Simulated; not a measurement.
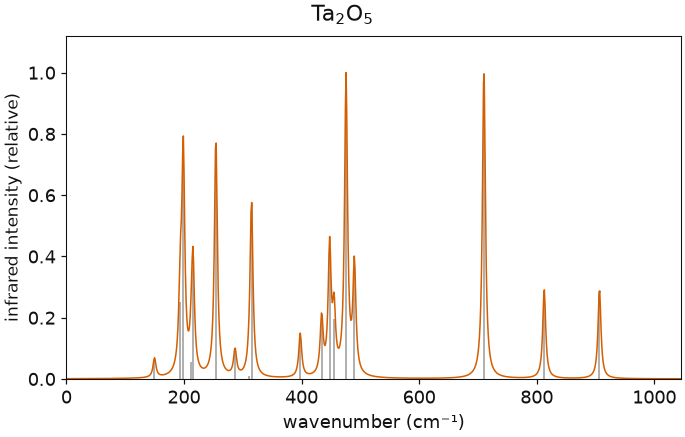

The picture above shows the infrared spectrum of the zone-centre phonons for Ta₂O₅, space group C2/c (No. 15). Lines are broadened by Lorentzians of 6 cm⁻¹ full width; the spectrum is scaled to its strongest line. These are zero-field (TO) frequencies; inactive modes don't show.

The given structure:
```yaml
crystal:
  lattice:
    - [6.40896, -2.43415, 0.03497]
    - [6.40896, 2.43415, 0.03497]
    - [-1.33612, 0.00000, 5.36157]
  atoms:
    - { symbol: Ta, position: [0.89518, 0.38595, 0.76763] }
    - { symbol: Ta, position: [0.61405, 0.10482, 0.73237] }
    - { symbol: Ta, position: [0.10482, 0.61405, 0.23237] }
    - { symbol: Ta, position: [0.38595, 0.89518, 0.26763] }
    - { symbol: O, position: [0.89696, 0.10304, 0.75000] }
    - { symbol: O, position: [0.10304, 0.89696, 0.25000] }
    - { symbol: O, position: [0.33649, 0.44199, 0.52231] }
    - { symbol: O, position: [0.55801, 0.66351, 0.97769] }
    - { symbol: O, position: [0.66351, 0.55801, 0.47769] }
    - { symbol: O, position: [0.44199, 0.33649, 0.02231] }
    - { symbol: O, position: [0.86564, 0.72405, 0.87195] }
    - { symbol: O, position: [0.27595, 0.13436, 0.62805] }
    - { symbol: O, position: [0.13436, 0.27595, 0.12805] }
    - { symbol: O, position: [0.72405, 0.86564, 0.37195] }
```

Computed with an electronic-structure code: infrared-active and silent optical phonons at the zone centre of an insulator with atoms at rest in the given cell, intensity summed over the level, zero macroscopic field, imaginary frequencies are negative; PAW. Level: PBEsol, no spin polarisation.

- wave cutoff: 420 eV
- k mesh: 6×6×4
- occupations: fixed
- pressure: 0 GPa

Question: Which are the strongest infrared lines?

Answer: The strongest infrared line is at 710.1 cm⁻¹, followed by 475.6 (96 % of it), 254.2 (77 % of it) and 198.8 (70 % of it).

Run time: the PBEsol phonon run behind this took 20 min on 4 threads of Intel Xeon at 2.5 GHz (Skylake/Cascade Lake), with a peak memory of 3.8 GiB. Command: `dft run input.yaml --threads 4 --pin off --max-ram 12288MiB --backend cpu --events-out ev --progress --plain --runs-dir out`. The host was shared with other jobs. The program was a development build.
